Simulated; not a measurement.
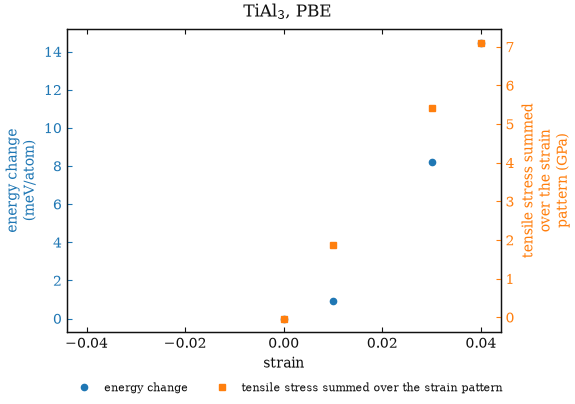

Plotted: energy change and tensile stress summed over the strain pattern against strain for TiAl₃, space group I4/mmm (No. 139).

Structure:
```
CELL_PARAMETERS angstrom
-1.92267 1.92267 4.31140
1.92267 -1.92267 4.31140
1.92267 1.92267 -4.31140
ATOMIC_POSITIONS crystal
Ti 0.00000 0.00000 0.00000
Al 0.50000 0.50000 0.00000
Al 0.75000 0.25000 0.50000
Al 0.25000 0.75000 0.50000
```

How it was computed, with an electronic-structure code: homogeneous strain of a crystal along one Voigt pattern with engineering shear, fractional coordinates fixed, by plane-wave density functional theory with PAW datasets, free energies less that of the undisturbed cell; scalar-relativistic. Level: PBE, no spin polarisation.

wave cutoff 420 eV; k mesh 18×18×18; occupations Gaussian; smearing width 0.15 eV; k shift (0, 0, 0) (mesh steps); start relaxed; strain pattern (0, 1, 0, 0, 0, 0) (xx yy zz yz xz xy with engineering shear).

The points at strain −0.04 and −0.02 are left out of the plot. What values does the calculation give there?

```
strain  energy change (meV/atom)  tensile stress summed over the strain pattern (GPa)
 -0.04                     16.24                                                 -8.3
 -0.02                      4.00                                                 -4.0
```

Timing: 6 of the runs behind this (PBE single point; inputs of 4 atoms) took 57 s to 1.8 min of wall time each (median 79 s), on one thread of Intel Xeon at 2.5 GHz (Skylake/Cascade Lake). Launch command: `dft run input.yaml --threads 1 --pin off --max-ram 2560MiB --backend cpu --events-out ev --progress --plain --runs-dir out`. The hosts were shared, and the program was a development build.
